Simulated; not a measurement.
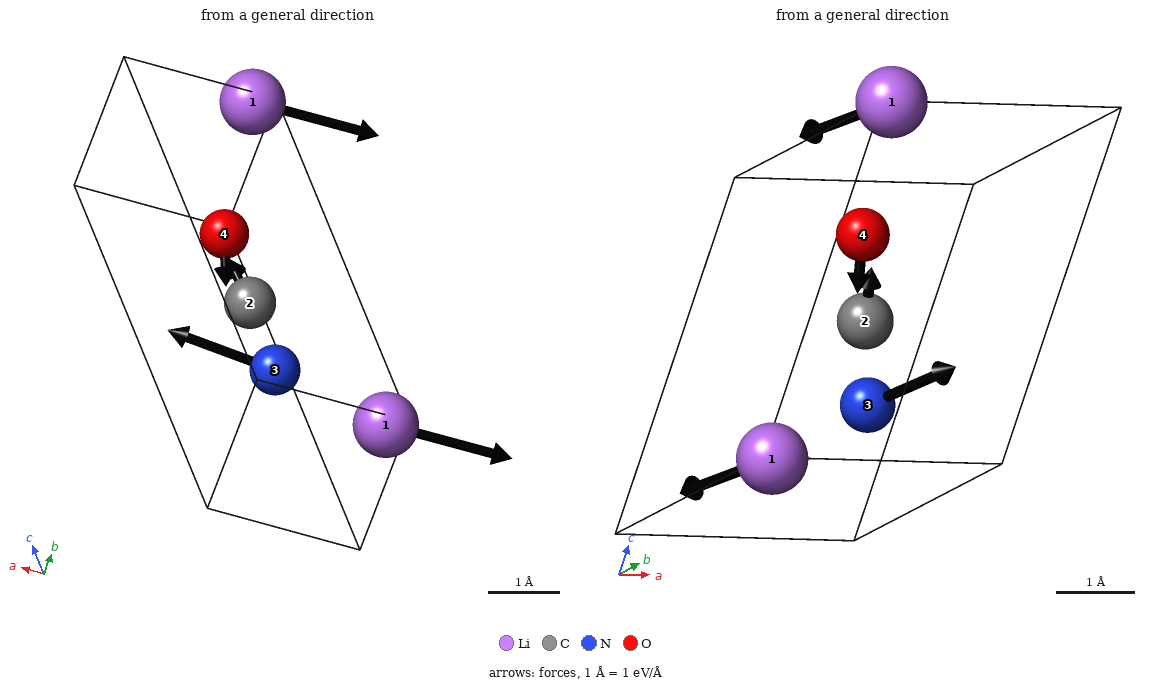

This spheres-only model is shown from two general directions. The parallelepiped is the cell (the run's own, in a reduced setting). The arrows are the computed forces on the atoms.

System: LiCNO. Electronic-structure method: unnamed code, DFT LDA, scalar-relativistic, plane waves, PAW. Parameters: a 420 eV plane-wave basis, k-points about 0.20 Å⁻¹ apart, Gaussian smearing of 0.05 eV, no spin polarisation.

**Is the structure at rest?**

No. The atoms still feel forces of up to about 1.4 eV/Å, far above a usual threshold of 0.01 to 0.03 eV/Å.

The structure comes from a structure listed in the Materials Project. The cell was then strained or its atoms displaced on purpose. A calculation with the program used it as input.

Timing: the LDA single point behind this (4 atoms in its input) took 94 s of wall time on one thread of Intel Xeon at 2.5 GHz (Skylake/Cascade Lake), with a peak memory of 0.78 GiB. The host was shared with other jobs. The program was a development build.
